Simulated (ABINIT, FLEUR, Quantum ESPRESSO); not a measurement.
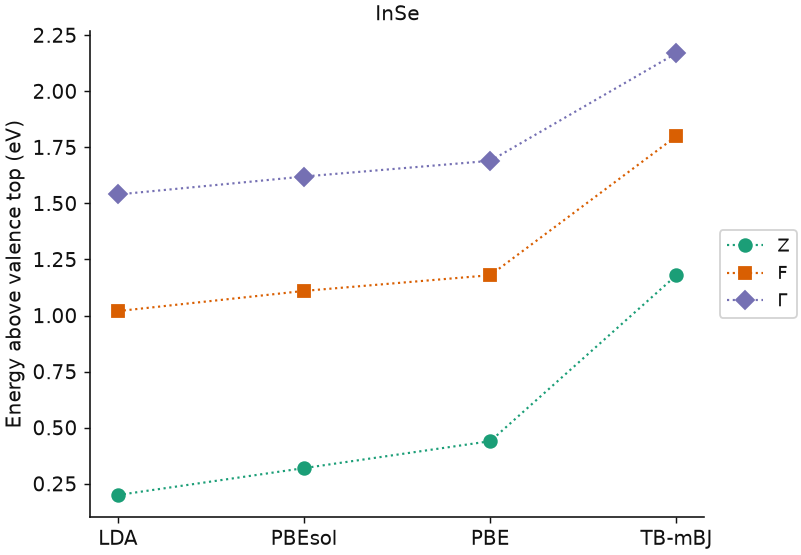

Lowest conduction level at each named k point, counted from the valence-band top at Z, by several methods on one cell of InSe, space group R3m, 4 atoms in the primitive cell; a = 4.000 Å, c = 25.320 Å (hexagonal axes). All runs are without spin-orbit coupling and carry no moments. In reduced coordinates of the cell that was run, Z is (0.5, 0.5, 0.5) and F is (0.5, 0.5, 0).

```
method           program  Z (eV)  F (eV)  Γ (eV)
   LDA  Quantum ESPRESSO    0.20    1.02    1.54
PBEsol  Quantum ESPRESSO    0.32    1.11    1.62
   PBE  Quantum ESPRESSO    0.44    1.18    1.69
TB-mBJ            ABINIT    1.18    1.80    2.17
```

Estimate the r2SCAN values. It was run as: r2SCAN, all-electron, 8×8×8 k mesh, Fermi-Dirac smearing of 0.05 eV (FLEUR MaX-R8.1 (later development tree)).

Answer. A meta-GGA of this kind opens the gap over the LDA and GGA values shown, the highest of which is 0.44 eV (PBE) at Z. r2SCAN gives 0.85 eV at Z, 1.50 eV at F and 2.06 eV at Γ, which is +0.41 eV from PBE at Z.

How do the methods rank at Z?

Answer. From low to high: LDA 0.20, PBEsol 0.32, PBE 0.44, r2SCAN 0.85, TB-mBJ 1.18 eV.

Do the methods agree on which of these conduction levels is lowest?

Answer. Yes: all put it at Z.

Settings. LDA: GBRV 1.5 LDA, 8×8×8 k mesh, 762 eV cutoff, Fermi-Dirac smearing of 0.05 eV (Quantum ESPRESSO). PBEsol: GBRV 1.5 PBEsol, 8×8×8 k mesh, 762 eV cutoff, Fermi-Dirac smearing of 0.05 eV (Quantum ESPRESSO 7.5). PBE: SSSP 1.3 efficiency PBE, 8×8×8 k mesh, 748 eV cutoff, Fermi-Dirac smearing of 0.05 eV (Quantum ESPRESSO 7.5). TB-mBJ: JTH PAW LDA v2.0, 6×6×6 k mesh, 707 eV cutoff, Fermi-Dirac smearing of 0.05 eV (ABINIT).

These are five of the 7 methods that were run on this cell. The runs come from different programs and meshes, which adds differences of its own. Spin-orbit coupling is left out, which matters for In and Se. LDA, GGA and most meta-GGA functionals understate gaps. r2SCAN: the meta-GGA is that of a development version, with a GGA for the radial functions and cores and without core tails. TB-mBJ: the constant c of TB-mBJ comes from the pseudo density here, which moves gaps by up to 0.3 eV between sets of potentials. TB-mBJ: the PAW data sets were made with another functional.

Wall time of the runs with 4 atoms in the input, where recorded: PBEsol single point, 7.5 min; PBE single point, 7.6 min; LDA band structure, 16 min. They ran on 2 MPI ranks of Arm Neoverse V1. Each time covers all that its run computed. The hosts were shared, so the times are rough.
